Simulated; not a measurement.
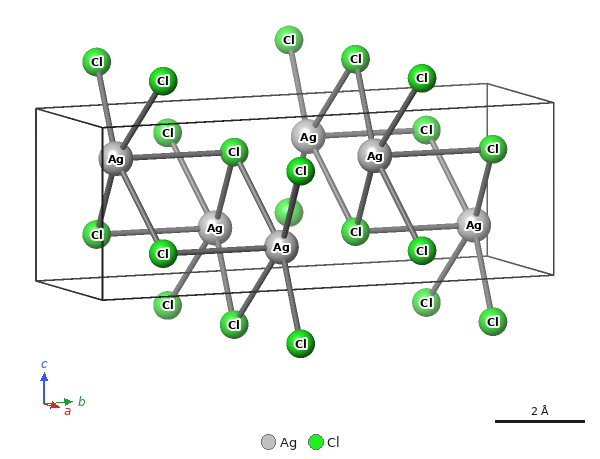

The starting point is crystalline AgCl (set up in Cmcm). The picture is a ball-and-stick view of the conventional cell (2 times the calculation's cell), seen slightly off an axis. Lengths and directions refer to the drawn axes.

Level of theory: DFT, PBEsol, all-electron PAW with datasets made for the crystal, scalar-relativistic. (plane-wave cutoff 260 eV; k-point mesh 9 × 9 × 8; occupations fermi dirac; smearing width 0.03 eV; no spin polarisation)

Change: The cell is strained by 0.0 % along c and +2.0 % across it (volume +4.0 %), the atoms keeping their fractional coordinates. No relaxation follows.

Question: What is the effect?

Answer: The energy rises by 17.8 meV per atom. Pressure: −2.9 GPa before, −4.4 GPa after. The principal stresses (compression positive) are −3.4 GPa along b and −4.9 GPa across it. The largest forces, 0.049 eV/Å, act on 2 Cl atoms of the calculation's cell. Some distances before and after: Ag–Cl 2.912 → 2.970 Å, Ag–Cl 2.733 → 2.760 Å. The space group stays Cmcm (No. 63).

Drawn alike, the variant:

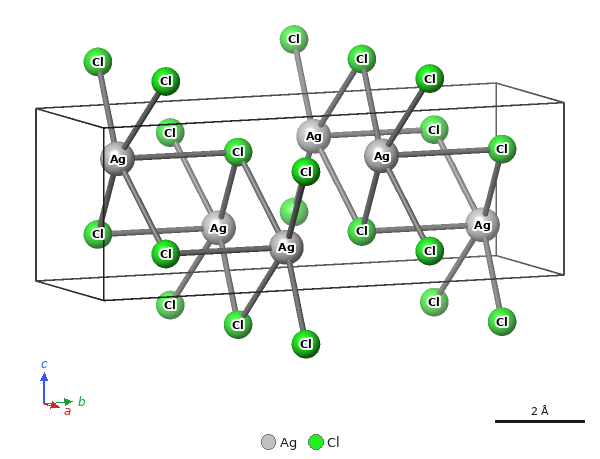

Limits of the set-up: without a dispersion correction the spacing of layers or molecules that only dispersion holds together is unreliable.

Time and hardware: of two timed runs behind this (inputs of 4 atoms), the shorter took 32 s of wall time and the longer 44 s, on one thread of Arm Neoverse V2 or Intel Xeon Platinum 8375C (Ice Lake). Launch command: `dft run input.yaml --threads 1 --pin off --max-ram 6144MiB --backend cpu --events-out ev --progress --plain --runs-dir out`. The hosts were shared, so the times are rough. The program was a development build.
